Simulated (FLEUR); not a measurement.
# A series of single points on ZrN

System: ZrN (Fm-3m, 2 atoms in the cell).
Method: Kohn-Sham DFT of a periodic cell, LDA, all-electron, no spin polarisation (FLEUR MaX-R8.1 (later development tree)).

The 5 runs differ only in the geometry, by an even scaling of the cell at fixed fractional positions. The structure derives from an entry of the Crystallography Open Database.

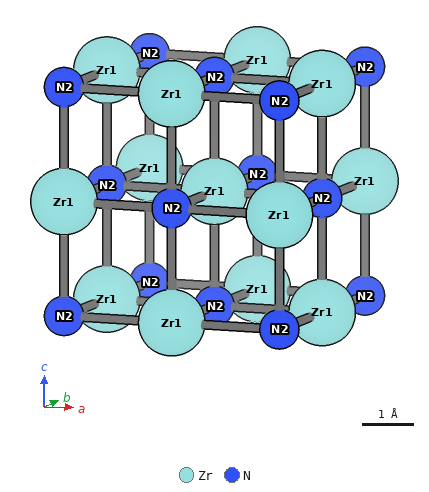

Figure 1. The structure of run 3 (ball-and-stick view of the cell 4 times as large as that of the calculation, set on its symmetry axes, seen slightly off an axis; atoms are numbered from 1 in the order of the input).

**Input of run 3**
```
<?xml version="1.0" encoding="UTF-8" standalone="no"?>
<fleurInput fleurInputVersion="0.39">
   <comment>
      ZrN                                                                                                 
   </comment>
   <calculationSetup>
      <cutoffs Kmax="4.55" Gmax="14.1" GmaxXC="14.1" numbands="0"/>
      <scfLoop itmax="60" minDistance="0.00001" maxIterBroyd="15" imix="Anderson" alpha="0.05" precondParam="0.0" spinf="2.0" sdNocoIR="T"/>
      <coreElectrons ctail="T" frcor="F" kcrel="0" coretail_lmax="0"/>
      <xcFunctional name="vwn" relativisticCorrections="F"/>
      <magnetism jspins="1"/>
      <soc l_soc="F" theta="0.0" phi="0.0" spav="F"/>
      <expertModes spex="0" secvar="F"/>
      <geometryOptimization l_f="F" forcealpha="1.0" forcemix="BFGS" epsdisp="0.00001" epsforce="0.00001"/>
      <ldaU l_linMix="F" mixParam="0.05" spinf="1.0"/>
   </calculationSetup>
   <cell>
      <bzIntegration valenceElectrons="17.0" mode="hist" fermiSmearingEnergy="0.00183747">
         <kPointListSelection listName="default-1"/>
         <!-- k-points included here -->
         <xi:include xmlns:xi="http://www.w3.org/2001/XInclude" href="kpts.xml"> </xi:include>
      </bzIntegration>
      <!-- symmetry operations included here -->
      <xi:include xmlns:xi="http://www.w3.org/2001/XInclude" href="sym.xml"> </xi:include>
      <bulkLattice scale="1.0000000000">
         <bravaisMatrix>
            <row-1>    0.0000000000000000     4.3463700865799995     4.3463700865799995</row-1>
            <row-2>    4.3463700865799995     0.0000000000000000     4.3463700865799995</row-2>
            <row-3>    4.3463700865799995     4.3463700865799995     0.0000000000000000</row-3>
         </bravaisMatrix>
      </bulkLattice>
   </cell>
   <atomSpecies>
      <species name="Zirconium (Zr)" element="Zr" atomicNumber="40">
         <mtSphere radius="2.37" gridPoints="807" logIncrement="0.016"/>
         <atomicCutoffs lmax="10" lnonsphr="8"/>
         <electronConfig flipSpins="F">
            <coreConfig>(1s1/2) (2s1/2) (2p1/2) (2p3/2) (3s1/2) (3p1/2) (3p3/2) (3d3/2) (3d5/2)</coreConfig>
            <valenceConfig>(4s1/2) (4p1/2) (4p3/2) (5s1/2) (4d3/2) (4d5/2)</valenceConfig>
            <stateOccupation state="(4d3/2)" spinUp="0.400000" spinDown="0.400000"/>
            <stateOccupation state="(4d5/2)" spinUp="0.600000" spinDown="0.600000"/>
         </electronConfig>
         <energyParameters s="5" p="5" d="4" f="4"/>
         <lo type="SCLO" l="0" n="4" eDeriv="0"/>
         <lo type="SCLO" l="1" n="4" eDeriv="0"/>
         <lo type="SCLO" l="1" n="4" eDeriv="1"/>
         <lo type="SCLO" l="2" n="4" eDeriv="2"/>
         <lo type="SCLO" l="3" n="4" eDeriv="2"/>
      </species>
      <species name="Nitrogen (N)" element="N" atomicNumber="7">
         <mtSphere radius="1.54" gridPoints="527" logIncrement="0.02"/>
         <atomicCutoffs lmax="8" lnonsphr="6"/>
         <electronConfig flipSpins="F">
            <coreConfig>(1s1/2)</coreConfig>
            <valenceConfig>(2s1/2) (2p1/2) (2p3/2)</valenceConfig>
            <stateOccupation state="(2p1/2)" spinUp="0.500000" spinDown="0.500000"/>
            <stateOccupation state="(2p3/2)" spinUp="1.000000" spinDown="1.000000"/>
         </electronConfig>
         <energyParameters s="2" p="2" d="3" f="4"/>
         <lo type="SCLO" l="0" n="2" eDeriv="2"/>
         <lo type="SCLO" l="1" n="2" eDeriv="2"/>
         <lo type="SCLO" l="2" n="3" eDeriv="2"/>
      </species>
   </atomSpecies>
   <atomGroups>
      <atomGroup species="Zirconium (Zr)">
         <relPos label="                   1">1.000/2.000 1.000/2.000 1.000/2.000</relPos>
         <force calculate="T" relaxXYZ="TTT"/>
      </atomGroup>
      <atomGroup species="Nitrogen (N)">
         <relPos label="                   2">.0000000000 .0000000000 .0000000000</relPos>
         <force calculate="T" relaxXYZ="TTT"/>
      </atomGroup>
   </atomGroups>
   <output dos="F" band="F" slice="F">
      <checks vchk="F" cdinf="F"/>
      <bandDOS minEnergy="-.5*Htr" maxEnergy="0.5*Htr" sigma="0.015" storeEVData="T"/>
      <vacuumDOS vacdos="F" integ="F" star="F" nstars="0" locx1="0.0" locy1="0.0" locx2="0.0" locy2="0.0" nstm="0" tworkf="0.0"/>
      <unfoldingBand unfoldBand="F" supercellX="1" supercellY="1" supercellZ="1"/>
      <plotting iplot="0" polar="F">
         <plot TwoD="T" vec1="  1.0  0.0  0.0" vec2="  0.0  1.0  0.0" vec3="  0.0  0.0  1.0" zero="  0.0  0.0  0.0" file="plot"/>
      </plotting>
      <chargeDensitySlicing numkpt="0" minEigenval="0.0" maxEigenval="0.0" nnne="0" pallst="F"/>
      <specialOutput eonly="F"/>
      <moessbauerParams electricFieldGradient="T" isomerShift="T" coreHyperfine="T" valenceHyperfine="T"/>
      <magneticCircularDichroism mcd="F" energyLo="-10.0" energyUp="0.0"/>
   </output>
  <!-- We include the file relax.xml here to enable relaxations (see documentation) -->
  <xi:include xmlns:xi="http://www.w3.org/2001/XInclude" href="relax.xml"> <xi:fallback/> </xi:include>
</fleurInput>
```

Command:
```bash
inpgen -f crystal.txt -profile fastHighL; fleur_MPI
```

Run 2 has the same physical settings and fractional positions; its lattice vectors (Å) are:
```
   0.000000    2.268915    2.268915
   2.268915    0.000000    2.268915
   2.268915    2.268915    0.000000
```

**Results, with one run withheld**

```csv
run,volume per atom (Å³),"free energy per atom, from the lowest run given (meV)"
1,11.437,0.00
2,11.680,?
3,12.167,23.28
4,12.654,74.82
5,12.897,109.08
```

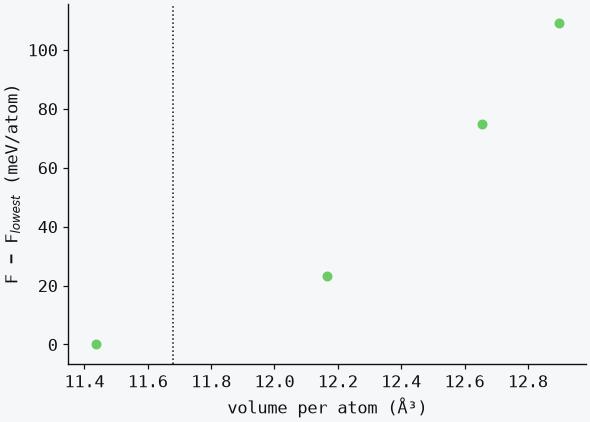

Figure 2. Free energy per atom of the runs given; the dotted line marks run 2.

Estimate the energy of run 2 from the others.

A quadratic polynomial in V^(−2/3) (the Birch–Murnaghan form), fitted to the 4 runs given, misses them by at most 0.06 meV per atom. With x = V^(−2/3) − 0.18801 Å⁻², it reads F = 31.78 − 8861.6 x + 5.9251e+05 x² (meV per atom). At run 2 it gives −0.45 meV per atom, and the run itself gives −0.46. The fit has its minimum at 11.570 Å³ per atom, where V d²F/dV² gives 279 GPa: the bulk modulus at this level, since symmetry fixes the shape and the positions.

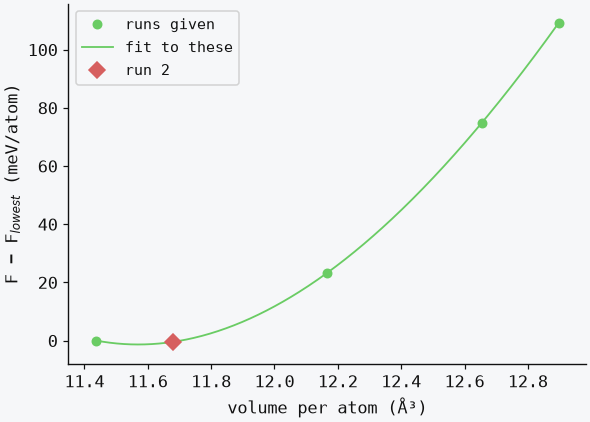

Figure 3. The fit and the withheld run.

**Output (run 2)**
```
Welcome to FLEUR        (www.flapw.de)
      MaX-Release 8.1          (www.max-centre.eu)

 ========== k-point set info ==========
 Selected k-point list: default-1
 k-point list type: mesh
 10 x 10 x 10
 Number of k points: 47

 ------------Calculation Setup---------------------------
 Number of MPI-tasks      :            1
 Number of PE/node        :            1
 Number of OMP-threads    :            1
 Most efficient MPI parallelization for:
           1          47
 Additional eigenvalue parallelization possible
 Number of basis functions:          335
 Approximate size of matrices (H+S) per k-point:         0.002 GB
 --------------------------------------------------------

 Iteration:     1   Distance:      24.58892444 me/bohr^3

 Iteration:     2   Distance:      20.37165865 me/bohr^3

 Iteration:     3   Distance:       6.34536849 me/bohr^3

 Iteration:     4   Distance:       6.54029857 me/bohr^3

 Iteration:     5   Distance:       0.67002909 me/bohr^3

 Iteration:     6   Distance:       0.38214021 me/bohr^3

 Iteration:     7   Distance:       0.14327647 me/bohr^3

 Iteration:     8   Distance:       0.01349543 me/bohr^3

 Iteration:     9   Distance:       0.01040768 me/bohr^3

 Iteration:    10   Distance:       0.00346374 me/bohr^3

 Iteration:    11   Distance:       0.00050703 me/bohr^3

 Iteration:    12   Distance:       0.00017879 me/bohr^3

 Iteration:    13   Distance:       0.00001376 me/bohr^3

 Iteration:    14   Distance:       0.00001395 me/bohr^3

 Iteration:    15   Distance:       0.00000014 me/bohr^3

 ********************************************************************
 Run finished successfully
 Stop message:
   all done
 ********************************************************************
```

Notes: The cell holds an odd number of electrons but the run has no spin polarisation.

Time and hardware: 5 timed runs behind this (LDA equation of state; inputs of 2 atoms) took 24 to 28 s of wall time each (median 26 s), on one thread of Intel Xeon Platinum 8259CL (Skylake/Cascade Lake). The hosts were shared, so the times are rough.
